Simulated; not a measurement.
## CuO: a changed input and its effect

System: CuO (Cc, 4 atoms in the cell).
Method of run A: DFT PBE+U, scalar-relativistic, plane waves, PAW, Ueff = 2 eV on Cu d, spin-polarised.

The structure derives from an entry of the Crystallography Open Database. Text and figures count atoms from 1; the logs count them from 0 in places.

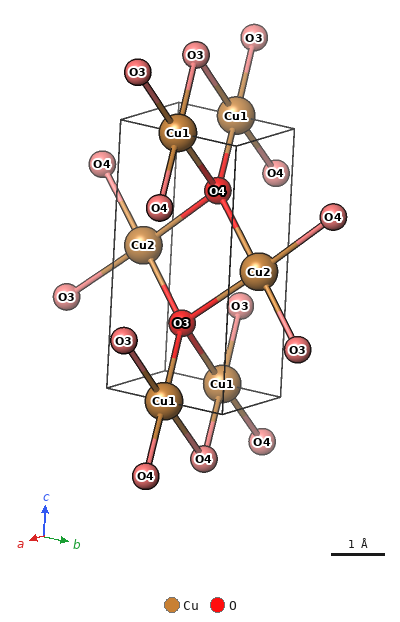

The structure as given in the input (ball-and-stick view of the cell of the calculation, seen slightly off an axis; neighbours outside the cell are drawn fainter; atoms are numbered from 1 in the order of the input). An atom can appear more than once, as a periodic image. Near neighbours in the periodic cell (some may lie outside the picture): Cu has 4 O at 1.91 to 2.02 Å; O has 4 Cu at 1.91 to 2.02 Å.

### Input, run A
```yaml
crystal:
  lattice:
    - [2.34465, -1.7134, 0.0]
    - [2.34465, 1.7134, 0.0]
    - [-0.86055, 0.0, 5.05944]
  atoms:
    - { symbol: Cu, position: [0.0032, 0.4968, 0.0], spin: 2.5 }
    - { symbol: Cu, position: [0.4968, 0.0032, 0.5], spin: 2.5 }
    - { symbol: O, position: [0.5714, 0.4056, 0.2537] }
    - { symbol: O, position: [0.4056, 0.5714, 0.7537] }
basis:
  ecutwfc: 420
kpoints:
  mp_grid: { grid: [16, 16, 8] }
hamiltonian:
  xc: pbe
  hubbard: { sites: [{ species: Cu, l: d, u_eff: 2.0 }] }
scf:
  occupations: { method: gaussian, width: 0.05 }
output:
  forces: true
  stress: true
  eigenvalues: true
  populations: true
magnetization:
  spin_polarized: true
```

Command:
```bash
dft run input.yaml --threads 1 --pin off --max-ram 2560MiB --backend cpu --events-out ev --progress --plain --runs-dir out
```

Hardware: 1 thread of Arm Neoverse V1, 24 GiB of memory available, shared host.

### Output, shortened to warnings, some set-up lines, iterations and results (run A)
```
Basis set: ecut = 420 eV, 789 PW (Γ), exchange–correlation on 40×40×72 points (8 copies of the dense FFT grid, shifted against one another)
Symmetry: 2 space group operations
k-points: 554 of 2048 (time reversal used)
Initial density: superposition of atomic densities (chi_scale 0.1, normalization cell, long waves kept (reshape's long-wave potential 0.00 eV rms))
[...]
SCF iter   1: F=—  HF=-14378.603767 eV  |F-HF|=—  |Δ(HF+E_count)|=         —  Δρ=2.04e-1 (↑2.04e-1 ↓1.92e-1)  dr2=2.88e-1  dr2_m=1.43e1  M=1.655 μB ∫|m|=1.759 μB  β_m=0.30  …
SCF iter   2: F=—  HF=-14379.927701 eV  |F-HF|=—  |Δ(HF+E_count)|=    1.32e0  Δρ=1.49e-1 (↑1.49e-1 ↓1.38e-1)  dr2=1.91e-1  dr2_m=7.51e0  M=1.616 μB ∫|m|=1.713 μB  β_m=0.30  …
SCF iter   3: F=—  HF=-14380.703282 eV  |F-HF|=—  |Δ(HF+E_count)|=   7.76e-1  Δρ=1.05e-1 (↑1.05e-1 ↓9.07e-2)  dr2=8.65e-2  dr2_m=3.57e0  M=1.672 μB ∫|m|=1.766 μB  β_m=0.30  …
SCF iter   4: F=—  HF=-14381.003390 eV  |F-HF|=—  |Δ(HF+E_count)|=   3.00e-1  Δρ=7.78e-2 (↑7.55e-2 ↓7.78e-2)  dr2=5.25e-3  dr2_m=2.19e0  M=1.550 μB ∫|m|=1.636 μB  β_m=0.30  …
SCF iter   5: F=—  HF=-14381.164196 eV  |F-HF|=—  |Δ(HF+E_count)|=   1.61e-1  Δρ=5.64e-2 (↑5.64e-2 ↓5.38e-2)  dr2=4.94e-3  dr2_m=1.13e0  M=1.542 μB ∫|m|=1.623 μB  β_m=0.30  …
[... 23 lines ...]
SCF iter  29: F=-14381.400496 eV  HF=-14381.400496 eV  |F-HF|=7.09e-11  |Δ(HF+E_count)|=   4.51e-8  Δρ=4.53e-7 (↑4.53e-7 ↓2.70e-7)  dr2=1.23e-10  dr2_m=1.29e-11  M=0.148 μB …
SCF 1 converged in 29 iterations: F = -14381.400496 eV  dr2 = 1.23e-10
SCF iter   1: F=—  HF=-14381.400496 eV  |F-HF|=—  |Δ(HF+E_count)|=         —  Δρ=4.53e-7 (↑4.53e-7 ↓2.70e-7)  dr2=1.23e-10  dr2_m=1.27e-11  M=0.148 μB ∫|m|=0.154 μB  …
SCF iter   2: F=-14381.400496 eV  HF=-14381.400496 eV  |F-HF|=1.88e-9  |Δ(HF+E_count)|=  3.58e-10  Δρ=1.39e-6 (↑1.03e-6 ↓1.39e-6)  dr2=1.56e-9  dr2_m=2.13e-11  M=0.148 μB …
SCF 2 converged in 2 iterations: F = -14381.400496 eV  dr2 = 1.56e-9
SCF converged after 29 iterations
Magnetization: 0.1481 μB (25.0740 up, 24.9260 down)
Absolute magnetization: 0.1527 μB (∫|ρ↑−ρ↓|, with the PAW one-centre terms)
Spin contamination: 0.0004 ħ² per cell (⟨S²⟩ above its minimum at these occupations)
Per-site moments (μB) at R_I (Å): [(0.048649986726413776, 0.7868002320176343), (0.04864998672641408, 0.7868002320176344), (0.023346844164348426, 0.7868002320176344), (0.023346844164348405, 0.7868002320176343)]
Free energy (F): -14381.400496 eV
Harris-Foulkes:  -14381.400496 eV  (|F-HF|=7.09e-11)
Internal energy: -14381.397929 eV  (E = F + TS)
E sigma→0 (E₀):  -14381.399213 eV
Entropy (-TS):   -0.002567 eV (-0.642 meV/atom)
Fermi energy:    11.966734 eV
--- Per-component energies (eV) ---
  E_band       = -868.067538
  E_kinetic    = 943.755649
  E_local      = -9685.611113  (includes V_loc(G=0)·N_el)
  E_nonlocal   = 882.983928
  E_hartree    = 4200.235849
  E_xc         = -323.651606
  E_vxc        = -415.475775  (∫ρ·V_xc dr)
  E_hubbard    = 0.879383  (on-site DFT+U / exact-exchange correction)
  E_vhub       = -17.153474  (the Hubbard potential's part of the band-sum identity)
  E_paw        = -3643.159703  (= ΣΔE_a)
  E_vpaw       = -977.044894  (= ΣTr[D̂ρ^β])
  E_aug_tail   = 0.005463  (compensation charges beyond the density's cutoff)
  E_ewald      = -6756.835779
  E_smearing   = -0.002567  (= −TS)
  E_closure    = -0.000000  (closes the sum)
  Σ components = -14381.400496   (vs F -14381.400496, Δ=0.00e0)
--- Forces (eV/Å), atoms counted from 1 ---
  atom   1  Cu    -0.65183073     0.36378292     0.25652636
  atom   2  Cu    -0.65183073    -0.36378292     0.25652636
  atom   3  O      0.65183064     0.26303716    -0.25652620
  atom   4  O      0.65183064    -0.26303716    -0.25652620
  max |Σ_I F_I| component: 3.38e-7 eV/Å
--- Stress (GPa, compression-positive) ---
        6.522250      -0.000000      -1.876638
       -0.000000       7.070418       0.000000
       -1.876638       0.000000       5.996621
  P = ⅓ Tr σ = 6.5298 GPa (65.298 kbar)
Occupation matrices written to [file]
--- Löwdin populations: 4 sites ---
  site symbol       q [e]    m [muB]
     0     Cu     18.0226     0.0432
     1     Cu     18.0226     0.0432
     2      O      6.8734     0.0303
     3      O      6.8734     0.0303
  spilling = 0.004159 (of n_electrons = 50.000000)
```

For run B the input was changed thus:
```diff
-  hubbard: { sites: [{ species: Cu, l: d, u_eff: 2.0 }] }
+  hubbard: { sites: [{ species: Cu, l: d, u_eff: 4.0 }] }
+  write_density: true
+  write_potential: true
+  elf: true
+  volumetric_format: npy
```

How does run B compare with run A?

The total energies belong to different models, so their difference says nothing on which is more stable or more accurate. The net moment of the cell goes from 0.15 to 1.90 μB. The pressure goes from 6.53 to 8.44 GPa. The largest force goes from 0.789 to 0.861 eV/Å. On the same kind of shared host run B took about 0.52 times as long.

### Output, shortened to warnings, some set-up lines, iterations and results (run B)
```
Basis set: ecut = 420 eV, 789 PW (Γ), exchange–correlation on 40×40×72 points (8 copies of the dense FFT grid, shifted against one another)
Symmetry: 2 space group operations
k-points: 554 of 2048 (time reversal used)
Initial density: superposition of atomic densities (chi_scale 0.1, normalization cell, long waves kept (reshape's long-wave potential 0.00 eV rms))
[...]
SCF iter   1: F=—  HF=-14377.338592 eV  |F-HF|=—  |Δ(HF+E_count)|=         —  Δρ=2.05e-1 (↑2.04e-1 ↓2.05e-1)  dr2=2.58e-1  dr2_m=1.53e1  M=1.583 μB ∫|m|=1.682 μB  β_m=0.30  …
SCF iter   2: F=—  HF=-14378.900665 eV  |F-HF|=—  |Δ(HF+E_count)|=    1.56e0  Δρ=1.49e-1 (↑1.49e-1 ↓1.37e-1)  dr2=1.86e-1  dr2_m=7.45e0  M=1.648 μB ∫|m|=1.740 μB  β_m=0.30  …
SCF iter   3: F=—  HF=-14379.734612 eV  |F-HF|=—  |Δ(HF+E_count)|=   8.34e-1  Δρ=1.07e-1 (↑1.07e-1 ↓9.60e-2)  dr2=1.35e-1  dr2_m=3.75e0  M=1.675 μB ∫|m|=1.759 μB  β_m=0.30  …
SCF iter   4: F=—  HF=-14380.206048 eV  |F-HF|=—  |Δ(HF+E_count)|=   4.71e-1  Δρ=7.21e-2 (↑7.21e-2 ↓7.05e-2)  dr2=6.86e-3  dr2_m=1.89e0  M=1.688 μB ∫|m|=1.766 μB  β_m=0.30  …
SCF iter   5: F=—  HF=-14380.408285 eV  |F-HF|=—  |Δ(HF+E_count)|=   2.02e-1  Δρ=5.18e-2 (↑5.18e-2 ↓4.80e-2)  dr2=8.81e-3  dr2_m=9.27e-1  M=1.724 μB ∫|m|=1.797 μB  β_m=0.30  …
[... 12 lines ...]
SCF iter  18: F=—  HF=-14380.645936 eV  |F-HF|=—  |Δ(HF+E_count)|=   2.31e-4  Δρ=4.17e-4 (↑2.82e-4 ↓4.17e-4)  dr2=8.55e-5  dr2_m=1.25e-5  M=1.906 μB ∫|m|=1.972 μB  β_m=0.63  …
SCF iter  19: F=—  HF=-14380.645949 eV  |F-HF|=—  |Δ(HF+E_count)|=   1.29e-5  Δρ=2.50e-4 (↑1.17e-4 ↓2.50e-4)  dr2=1.71e-5  dr2_m=4.30e-6  M=1.906 μB ∫|m|=1.972 μB  β_m=0.81  …
SCF iter  20: F=—  HF=-14380.645969 eV  |F-HF|=—  |Δ(HF+E_count)|=   1.97e-5  Δρ=2.29e-4 (↑4.18e-5 ↓2.29e-4)  dr2=1.48e-5  dr2_m=4.39e-6  M=1.904 μB ∫|m|=1.971 μB  β_m=0.91  …
SCF iter  21: F=-14380.645967 eV  HF=-14380.645967 eV  |F-HF|=3.07e-8  |Δ(HF+E_count)|=   2.16e-6  Δρ=8.83e-6 (↑8.43e-6 ↓8.83e-6)  dr2=8.02e-8  dr2_m=6.52e-9  M=1.905 μB …
SCF 1 converged in 21 iterations: F = -14380.645967 eV  dr2 = 8.02e-8
SCF converged after 21 iterations
Magnetization: 1.9045 μB (25.9523 up, 24.0477 down)
Absolute magnetization: 1.9500 μB (∫|ρ↑−ρ↓|, with the PAW one-centre terms)
Spin contamination: 0.0058 ħ² per cell (⟨S²⟩ above its minimum at these occupations)
Per-site moments (μB) at R_I (Å): [(0.6021899117208985, 0.7868002320176343), (0.6021899117208983, 0.7868002320176344), (0.31422024394670867, 0.7868002320176344), (0.31422024394670867, 0.7868002320176343)]
Free energy (F): -14380.645967 eV
Harris-Foulkes:  -14380.645967 eV  (|F-HF|=3.07e-8)
Internal energy: -14380.644932 eV  (E = F + TS)
E sigma→0 (E₀):  -14380.645449 eV
Entropy (-TS):   -0.001035 eV (-0.259 meV/atom)
Fermi energy:    11.779511 eV
--- Per-component energies (eV) ---
  E_band       = -895.045655
  E_kinetic    = 943.280502
  E_local      = -9669.028920  (includes V_loc(G=0)·N_el)
  E_nonlocal   = 877.158245
  E_hartree    = 4185.465425
  E_xc         = -323.852250
  E_vxc        = -415.739806  (∫ρ·V_xc dr)
  E_hubbard    = 1.294109  (on-site DFT+U / exact-exchange correction)
  E_vhub       = -34.899825  (the Hubbard potential's part of the band-sum identity)
  E_paw        = -3638.131816  (= ΣΔE_a)
  E_vpaw       = -966.765754  (= ΣTr[D̂ρ^β])
  E_aug_tail   = 0.005553  (compensation charges beyond the density's cutoff)
  E_ewald      = -6756.835779
  E_smearing   = -0.001035  (= −TS)
  E_closure    = -0.000000  (closes the sum)
  Σ components = -14380.645967   (vs F -14380.645967, Δ=0.00e0)
--- Forces (eV/Å), atoms counted from 1 ---
  atom   1  Cu    -0.73248480     0.32803640     0.31058007
  atom   2  Cu    -0.73248480    -0.32803640     0.31058007
  atom   3  O      0.73248481     0.11507768    -0.31058451
  atom   4  O      0.73248481    -0.11507768    -0.31058451
  max |Σ_I F_I| component: 8.88e-6 eV/Å
--- Stress (GPa, compression-positive) ---
        7.744587      -0.000000      -0.659256
       -0.000000       8.357829       0.000000
       -0.659292       0.000000       9.210100
  P = ⅓ Tr σ = 8.4375 GPa (84.375 kbar)
Occupation matrices written to [file]
--- Löwdin populations: 4 sites ---
  site symbol       q [e]    m [muB]
     0     Cu     17.9432     0.5384
     1     Cu     17.9432     0.5384
     2      O      6.9421     0.4077
     3      O      6.9421     0.4077
  spilling = 0.004586 (of n_electrons = 50.000000)
```

### The two runs side by side

| quantity | run A | run B |
| --- | --- | --- |
| outcome | converged | converged |
| free energy per atom (eV) | −3595.3501 | −3595.1615 |
| energy per atom, smearing taken to zero (eV) | −3595.3498 | −3595.1614 |
| gap on the mesh (eV) | 0.00 | 0.00 |
| net moment of the cell (μB) | 0.15 | 1.90 |
| absolute moment of the cell (μB) | 0.15 | 1.95 |
| pressure (GPa) | 6.53 | 8.44 |
| largest force (eV/Å) | 0.789 | 0.861 |
| irreducible k-points | 554 | 554 |
| plane waves at Γ | 789 | 789 |
| SCF iterations | – | 21 |
| wall time (shared host) | 12 min | 6.3 min |

For both runs: The electronic state found may not be the lowest one. For run A: Warnings: the search outside the symmetry group is no proof of a minimum. The cell is under a pressure of 6.5 GPa at this level, so it is not at its equilibrium volume. For run B: The cell is under a pressure of 8.4 GPa at this level, so it is not at its equilibrium volume.
